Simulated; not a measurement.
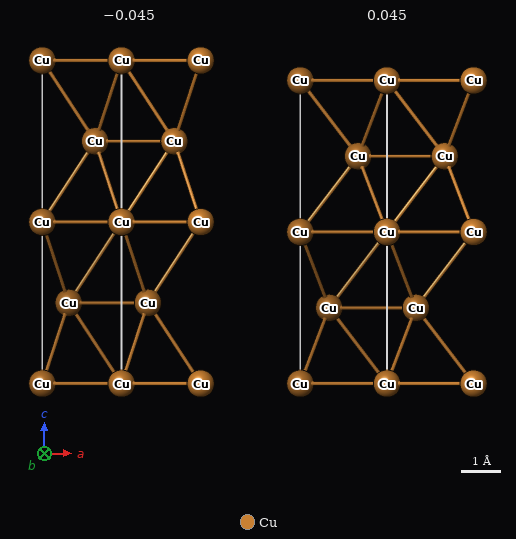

Solid Cu (set up in P6_3/mmc), under biaxial strain in the a–b plane (c relaxed, atoms fixed by symmetry), with energies (extrapolated to zero smearing) counted from the relaxed crystal, which is the row at zero. The picture shows the first and the last member. The picture is a ball-and-stick view of the cell of the calculation, repeated 2 × 1 × 1 with one cell outlined, seen along the b axis.

Computed with an electronic-structure code: DFT PBEsol, scalar-relativistic, plane waves, PAW. (plane-wave cutoff 420 eV; k-point mesh 24 × 24 × 6; occupations gaussian; smearing width 0.1 eV; no spin polarisation; force threshold 0.008 eV/Å)

| strain | energy (meV/atom) | a (Å) | c (Å) |
| --- | --- | --- | --- |
| −0.045 | 56.68 | 2.406 | 8.502 |
| −0.03 | 23.55 | 2.444 | 8.407 |
| −0.015 | ? | ? | ? |
| 0.0 | 0.00 | 2.520 | 8.235 |
| 0.015 | 5.49 | 2.558 | 8.156 |
| 0.03 | 19.47 | 2.595 | 8.069 |
| 0.045 | 40.39 | 2.633 | 7.977 |

**One row is withheld. What does the calculation give there?**

A parabola through three neighbouring rows (−0.045, −0.03, 0.0) gives, with Lagrange weights, (−0.3333)(56.68) + (1.0000)(23.55) + (0.3333)(0.00) = 4.66 meV/atom. The calculation gives 5.37 meV/atom (a = 2.482 Å, c = 8.322 Å). The estimate is 0.71 meV/atom too low. From the first member to the last: Cu–Cu 2.406 → 2.633 Å, Cu–Cu 2.539 → 2.508 Å.

The whole series:

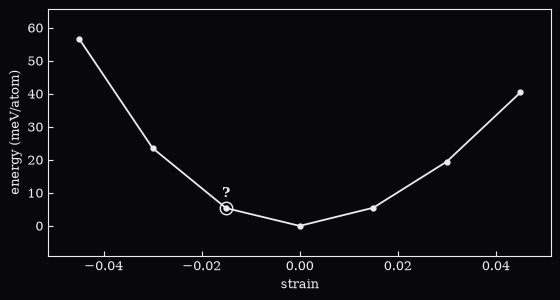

Wall time of the runs with 4 atoms in the input, where recorded: PBEsol single point, 7.5 s on one thread of AMD EPYC 9R45 (Zen 5); PBEsol cell relaxation (6 runs), 96 s to 2.6 min each on one thread of Intel Xeon at 2.7 GHz. Launch command: `dft run input.yaml --threads 1 --pin off --max-ram 2560MiB --backend cpu --events-out ev --progress --plain --runs-dir out`. This isn't a like-for-like benchmark. The hosts were shared, so the times are rough. The program was a development build.
